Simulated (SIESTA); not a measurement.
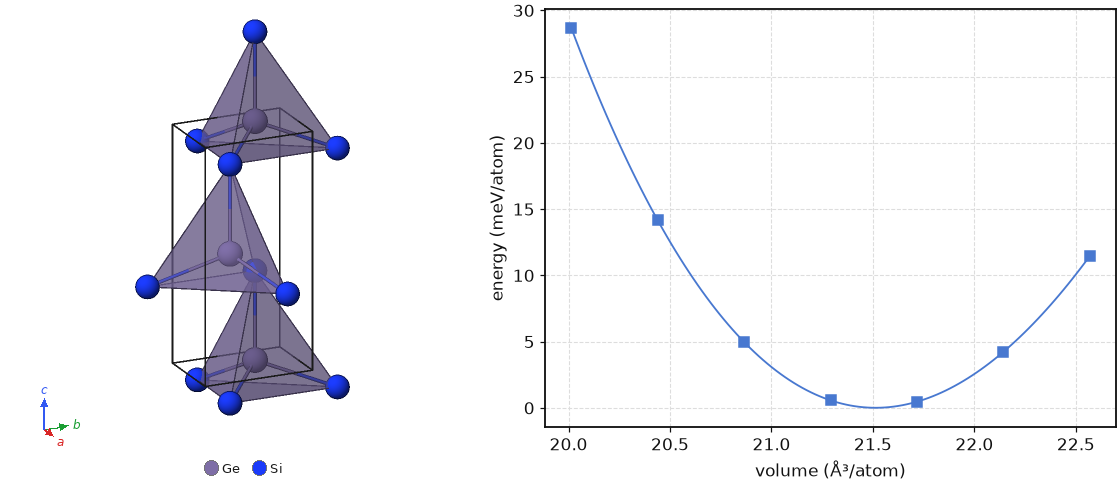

Plotted: energy against volume for SiGe, space group P6_3mc (No. 186). The conventional cell is drawn beside the plot.

The given structure:
```cif
data_structure
_symmetry_space_group_name_H-M 'P 1'
_symmetry_Int_Tables_number 1
_cell_length_a 3.9045
_cell_length_b 3.9045
_cell_length_c 6.4508
_cell_angle_alpha 90.000
_cell_angle_beta 90.000
_cell_angle_gamma 120.000
_cell_volume 85.17
loop_
_atom_site_label
_atom_site_type_symbol
_atom_site_fract_x
_atom_site_fract_y
_atom_site_fract_z
_atom_site_occupancy
Ge1 Ge 0.33333 0.66667 0.00039 1
Ge2 Ge 0.66667 0.33333 0.50039 1
Si1 Si 0.33333 0.66667 0.37461 1
Si2 Si 0.66667 0.33333 0.87461 1
```

Computed with SIESTA 5.4.2: DFT in numerical atomic orbitals with pseudopotentials, no spin polarisation; energies at scaled volumes of the given cell, shape and fractions fixed, counted from the fit's minimum, third-order Birch-Murnaghan fit. Level: PBEsol.

- k mesh: 8×8×4
- occupations: Fermi–Dirac
- smearing width: 0.05 eV
- potentials: PseudoDojo 0.4 standard, converted to PSML, two zetas on semicore shells
- program settings: basis DZP, mesh cutoff 800 Ry

From this curve and the settings, what does the calculation give for the pressure at the same points?

The pressure falls from 6.55 GPa at volume 20.01 Å³/atom to −3.31 GPa at 22.57 Å³/atom, and changes sign near 21.53 Å³/atom.

| volume (Å³/atom) | pressure (GPa) |
| --- | --- |
| 20.01 | 6.55 |
| 20.44 | 4.44 |
| 20.87 | 2.53 |
| 21.29 | 0.84 |
| 21.72 | −0.68 |
| 22.14 | −2.08 |
| 22.57 | −3.31 |

Limits of the calculation: mulliken charges of long orbitals; the atomic fractions, and in a volume scan the shape, are frozen while scaling, which makes layered, chain and framework solids too stiff.

Timing: the PBEsol equation of state behind this (4 atoms in its input) took 9.3 min of wall time on one thread of Intel Xeon 6975P-C (Granite Rapids). The host was shared, so the time is rough.
